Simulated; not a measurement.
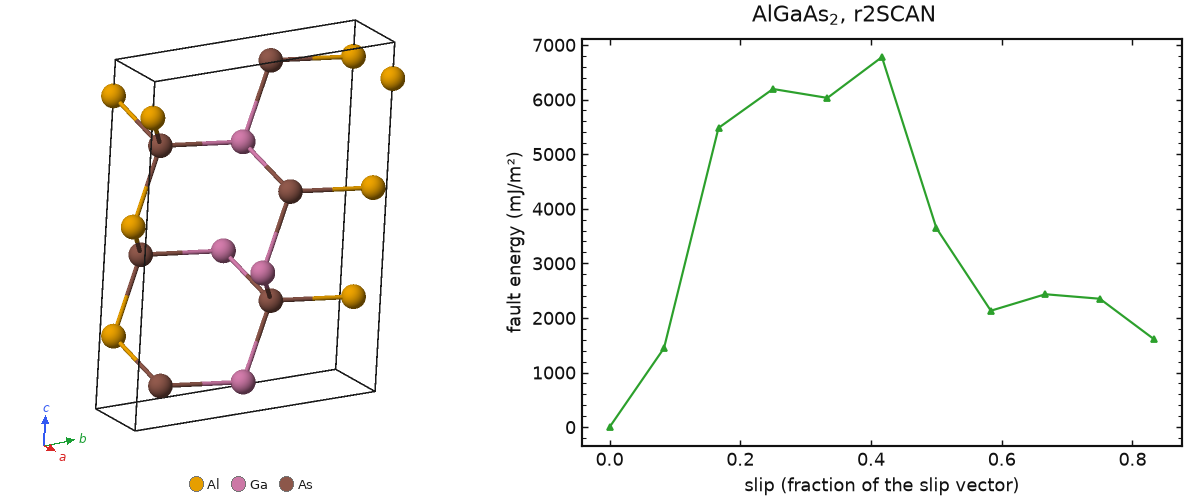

The figure shows the fault energy against slip for AlGaAs₂, space group R3m (No. 160). The cell is drawn beside the plot.

Structure:
```xyz
12
Lattice="2.0057 -3.4739 0.0000 2.0057 -1.1580 -6.5459 10.0283 3.4739 0.0000" Properties=species:S:1:pos:R:3 pbc="T T T"
Al    2.9669   -0.3618   -0.0047
Al    6.9782   -0.3618   -0.0047
Al   10.9895   -0.3618   -0.0047
Ga    2.9669   -2.6777   -3.2704
Ga    4.9725    0.7962   -3.2704
Ga    8.9839    0.7962   -3.2704
As   10.9895    1.9541   -4.0942
As    4.9725   -1.5198   -4.0942
As    8.9839   -1.5198   -4.0942
As    2.9669   -2.6777   -0.8130
As    4.9725    0.7962   -0.8130
As    8.9839    0.7962   -0.8130
```

Method: rigid slide of a crystal across a plane by tilting cell vector c, one fault a cell, unrelaxed, by plane-wave density functional theory with PAW datasets, free energies less that of the undisturbed cell; scalar-relativistic. Level: r2SCAN, no spin polarisation.

```
          setting                                       value
      wave cutoff                                      500 eV
           k mesh                                       7×4×3
      occupations                                    Gaussian
   smearing width                                     0.05 eV
          k shift                      (0, 0, 0) (mesh steps)
            start                                    as given
height of the cut               0 (fraction of cell vector c)
      slip vector  (1, 1) (multiples of cell vectors a and b)
```

From this curve and the settings, what does the calculation give for the shear traction and gap on the k mesh at the same points?

The shear traction goes from 0.02 GPa at slip 0.0000 to −11.06 GPa at 0.8333, not monotonically, with a high of 49.66 GPa at 0.1667 and a low of −42.45 GPa at 0.5000. The gap on the k mesh is closed at 8 of the 11 points and is largest, 1.343 eV, at 0.0000.

```json
{"slip (fraction of the slip vector)": "0.0000", "shear traction (GPa)": "0.02", "gap on the k mesh (eV)": "1.343"}
{"slip (fraction of the slip vector)": "0.0833", "shear traction (GPa)": "41.43", "gap on the k mesh (eV)": "0.743"}
{"slip (fraction of the slip vector)": "0.1667", "shear traction (GPa)": "49.66", "gap on the k mesh (eV)": "0.000"}
{"slip (fraction of the slip vector)": "0.2500", "shear traction (GPa)": "-21.85", "gap on the k mesh (eV)": "0.000"}
{"slip (fraction of the slip vector)": "0.3333", "shear traction (GPa)": "22.55", "gap on the k mesh (eV)": "0.000"}
{"slip (fraction of the slip vector)": "0.4167", "shear traction (GPa)": "-20.47", "gap on the k mesh (eV)": "0.000"}
{"slip (fraction of the slip vector)": "0.5000", "shear traction (GPa)": "-42.45", "gap on the k mesh (eV)": "0.000"}
{"slip (fraction of the slip vector)": "0.5833", "shear traction (GPa)": "-1.13", "gap on the k mesh (eV)": "0.000"}
{"slip (fraction of the slip vector)": "0.6667", "shear traction (GPa)": "3.54", "gap on the k mesh (eV)": "0.000"}
{"slip (fraction of the slip vector)": "0.7500", "shear traction (GPa)": "-6.52", "gap on the k mesh (eV)": "0.000"}
{"slip (fraction of the slip vector)": "0.8333", "shear traction (GPa)": "-11.06", "gap on the k mesh (eV)": "0.125"}
```

Limits of the calculation: gap closes along the scan on a mesh chosen for the insulator; odd k mesh can miss points on the zone edge; reference crystal is not relaxed.

Cost: 11 of the runs behind this (r2SCAN single point; inputs of 12 atoms) took 89 s to 1.9 min of wall time each (median 99 s), on 2 threads of Intel Xeon at 2.7 GHz. Launch command: `dft run input.yaml --threads 2 --pin off --max-ram 5120MiB --backend cpu --events-out ev --progress --plain --runs-dir out`. The hosts were shared, so the times are rough. The program was a development build.
